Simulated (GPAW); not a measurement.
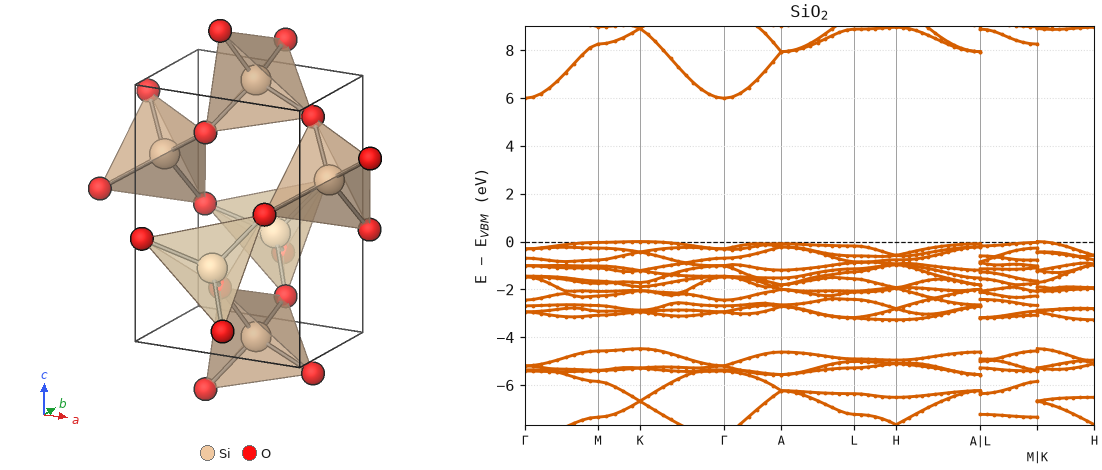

Band structure, beside the structure. Energies are counted from the top of the valence band.

Structure: SiO₂, space group P3_121, 9 atoms in the cell; a = 4.915 Å, c = 5.431 Å (hexagonal axes).

Method: PBE, GPAW PAW data sets (gpaw-data 1.2.1), no spin polarisation, no spin-orbit coupling, 4×4×4 k mesh, 800 eV cutoff, Fermi-Dirac smearing of 0.05 eV (GPAW 26.7.0).

### Metal, semiconductor or insulator, and what is the gap?

The bands leave a gap. The gap along this path is 5.99 eV and indirect, from the valence-band top at K to the conduction-band bottom at Γ; the smallest direct gap is 6.28 eV, between Γ and A. At M the top valence band lies only 0.04 eV lower.

LDA, GGA and most meta-GGA functionals understate gaps. The cell is at 9 GPa in this functional.

Timing: the PBE band structure behind this (9 atoms in its input) needed 7.3 min of wall time on one thread of Arm Neoverse V2. The host was shared, so the time is rough.
